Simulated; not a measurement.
System: TiCo.

The calculation's input:

```
crystal:
  lattice:
    - [2.98611099, 0.0, 0.0]
    - [0.0, 2.98611099, 0.0]
    - [0.0, 0.0, 2.98611099]
  atoms:
    - { symbol: Ti, position: [0.0, 0.0, 0.0] }
    - { symbol: Co, position: [0.5, 0.5, 0.5], spin: 0.6 }
basis:
  ecutwfc: 420
kpoints:
  mp_grid: { grid: [18, 18, 18] }
hamiltonian:
  xc: pbe
scf:
  occupations: { method: gaussian, width: 0.15 }
output:
  forces: true
  stress: true
  eigenvalues: true
  populations: true
  write_density: true
  write_potential: true
  elf: true
  volumetric_format: npy
magnetization:
  spin_polarized: true
```

Run with:

```sh
dft run input.yaml --threads 1 --pin off --max-ram 2560MiB --backend cpu --events-out ev --progress --plain --runs-dir out
```

Below, planes, directions and counts refer to the conventional cell (a = 2.99 Å, b = 2.99 Å, c = 2.99 Å, α = 90.00°, β = 90.00°, γ = 90.00°).

Space group Pm-3m; a cell that goes back to a database of computed crystals (as listed there, or changed since), not necessarily the ambient phase; spin-polarised.

Computed with an electronic-structure code, DFT PBE, scalar-relativistic, plane waves, PAW.

### What will maps of the valence pseudo-density, electron localisation function and spin density show?

Ti–Co (2.59 Å): the density is about 0.29 e/Å³ at the midpoint; the ELF is about 0.25 at the midpoint; no shared electron pair shows on this line.
The largest spin moments sit on Co: +1.0 μB in one cell of 2 atoms: parallel main moments, as the calculation's own cell holds one site of this kind. The cell of the calculation (2 atoms) carries 0.9 μB of net spin moment.

### Does the calculation make it a metal, or give it a gap?

It is gapless in this calculation (a metal or semimetal).

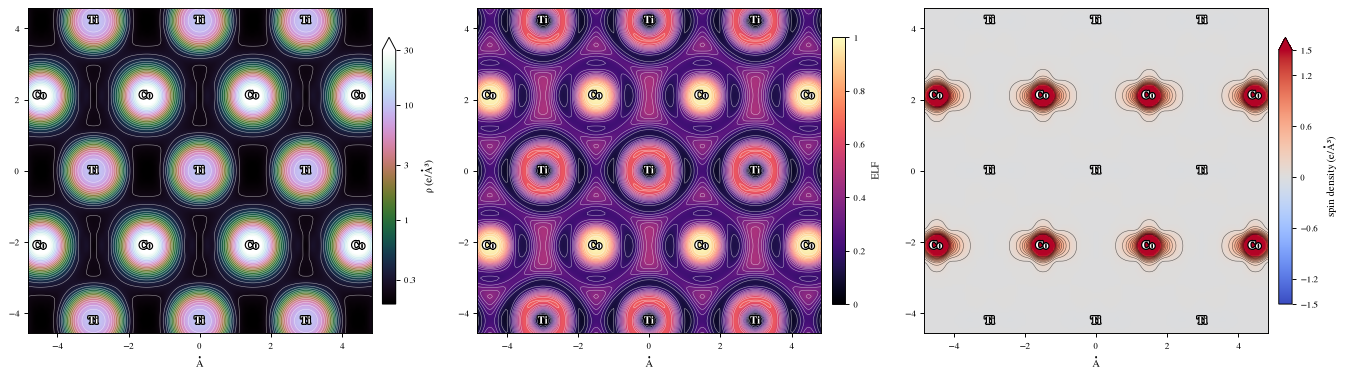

Computed valence pseudo-density, electron localisation function and spin density on the (110) plane of the conventional cell, in this order. 

The PBE single point behind this (2 atoms in its input) took 19 s of wall time on one thread of Arm Neoverse V2, with a peak memory of 0.47 GiB. The host was shared with other jobs. The program was a development build.
